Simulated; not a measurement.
The coordinates of a crystal:

```xyz
8
Lattice="3.5162 0.0000 0.0000 0.0000 3.5162 0.0000 0.0000 0.0000 3.5162" Properties=species:S:1:pos:R:3 pbc="T T T"
B     2.6372    2.6372    2.6372
N     0.0000    0.0000    0.0000
B     2.6372    0.8791    0.8791
N     0.0000    1.7581    1.7581
B     0.8791    2.6372    0.8791
N     1.7581    0.0000    1.7581
B     0.8791    0.8791    2.6372
N     1.7581    1.7581    0.0000
```

### What would you see if this were drawn?

Chemical formula BN. It belongs to space group F-43m (No. 216) and has a face-centred cubic lattice. The prototype is zinc blende (sphalerite type). One cell contains 4 B, 4 N, 8 atoms in all. The polyhedra are BN4 tetrahedra; they share corners. Each B has four N in a tetrahedral arrangement at 1.52 Å. N is coordinated by four B in a tetrahedral arrangement at 1.52 Å. The bonds build a three-dimensional framework.

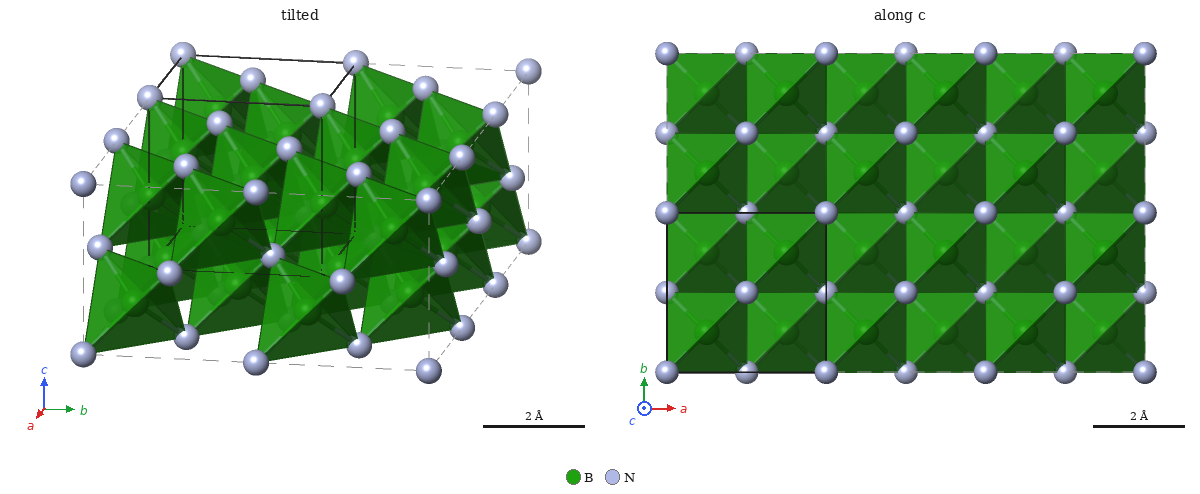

A polyhedral picture of a crystal structure, seen slightly off an axis and along the c axis. The solid frame is a single conventional unit cell within a 3×2×1 block. Colours: boron green, nitrogen light blue.

It derives from a structure listed in the Materials Project. It was relaxed with the program, DFT PBE, scalar-relativistic, plane waves, PAW under a constraint or pressure on the cell, so some stress remains.

At this level of theory the cell isn't at rest (compressed, at 40 GPa), so its distances can differ from those at equilibrium, the more so the softer the solid.

Run time: the PBE cell relaxation behind this (2 atoms in its input) took 1.7 min on one thread of Arm Neoverse V2, with a peak memory of 0.33 GiB. The command was `dft run input.yaml --threads 1 --pin off --max-ram 3072MiB --backend cpu --events-out ev --progress --plain --runs-dir out`. The host was shared, so the time is rough. The program was a development build.
